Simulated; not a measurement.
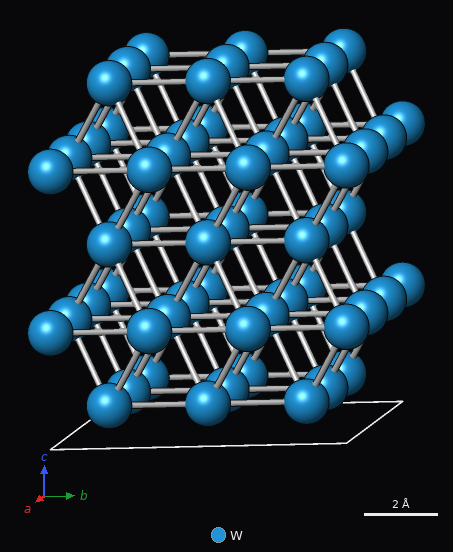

Reference structure: a (1 1 0) slab of W as cut from the relaxed bulk. Style: ball-and-stick. Shown: the 3 × 3 repeat of the cell, outlined in the plane, without the vacuum, slightly off an axis.

All numbers below come from DFT PBE, scalar-relativistic, plane waves, PAW. Settings: plane-wave cutoff 420 eV; occupations gaussian; smearing width 0.1 eV; no spin polarisation. The k-mesh is chosen for each cell (13×13×15, 13×13×1).

The variant: The atoms of the slab are relaxed at the bulk's in-plane cell.

Predict the response.

The surface energy (mean of the two faces) falls from 3.37 to 3.31 J/m². The top spacing, between the W and W planes, goes from 2.25 to 2.17 Å (−3.7 %), the bottom one (W to W) from 2.25 to 2.17 Å (−3.7 %). The cell doesn't change. The largest moves relative to the layer's centre, 0.078 Å, are those of W atoms. Near-neighbour distances before and after: W–W 2.757 → 2.690 to 2.761 Å.

Wall times, where recorded: PBE single point (2 runs), 4.4 to 15 s each; PBE relaxation (5 atoms), 1.9 min. They ran on one thread of Intel Xeon 6975P-C (Granite Rapids). The times give a sense of scale, and aren't a controlled comparison. The hosts were shared, so the times are rough. The program was a development build.
